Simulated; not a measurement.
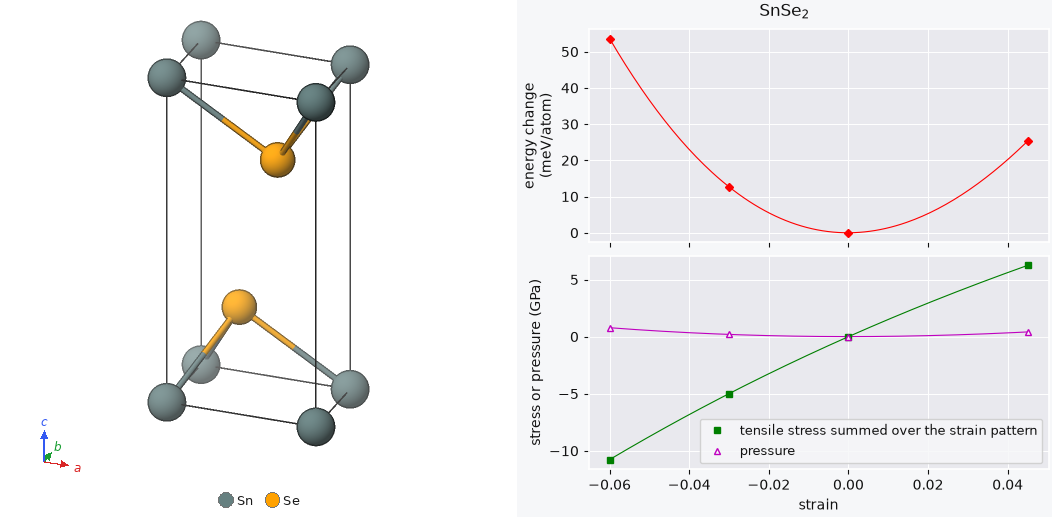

Computed with an electronic-structure code: homogeneous strain of a crystal along one Voigt pattern with engineering shear, fractional coordinates fixed, by plane-wave density functional theory with PAW datasets, free energies less that of the undisturbed cell, pressure positive in compression; scalar-relativistic. Level: r2SCAN, no spin polarisation.

wave cutoff 500 eV; k mesh 12×12×4; occupations Gaussian; smearing width 0.05 eV; k shift (0, 0, 0) (mesh steps); start relaxed; strain pattern (1, -1, 0, 0, 0, 0) (xx yy zz yz xz xy with engineering shear).

Structure:
```xyz
3
Lattice="3.8406 0.0000 0.0000 -1.9203 3.3260 0.0000 0.0000 0.0000 6.5233" Properties=species:S:1:pos:R:3 pbc="T T T"
Sn    0.0000    0.0000    0.0000
Se    0.0000    2.2174    1.5739
Se    1.9203    1.1087    4.9494
```

Figure. Energy change, tensile stress summed over the strain pattern and pressure against strain for SnSe₂, space group P-3m1 (No. 164). The cell is drawn beside the plot.

The energy rises on both sides of the starting structure, which is therefore the lowest of these points. The energy change is 53.63 meV/atom at strain −0.060 and 25.31 meV/atom at 0.045; the lowest computed point is at strain 0.000 (0.00 meV/atom), and no other minimum shows among the points. The tensile stress summed over the strain pattern rises from −10.8 GPa at strain −0.060 to 6.2 GPa at 0.045, and changes sign near 0.000. The pressure goes from 0.783 GPa at strain −0.060 to 0.414 GPa at 0.045, not monotonically, with a low of 0.006 GPa at 0.000.

Cost: 4 of the runs behind this (r2SCAN single point; inputs of 3 atoms) took 18 to 57 s of wall time each, on one thread of Arm Neoverse V2. Launch command: `dft run input.yaml --threads 1 --pin off --max-ram 2560MiB --backend cpu --events-out ev --progress --plain --runs-dir out`. The hosts were shared with other jobs. The program was a development build.
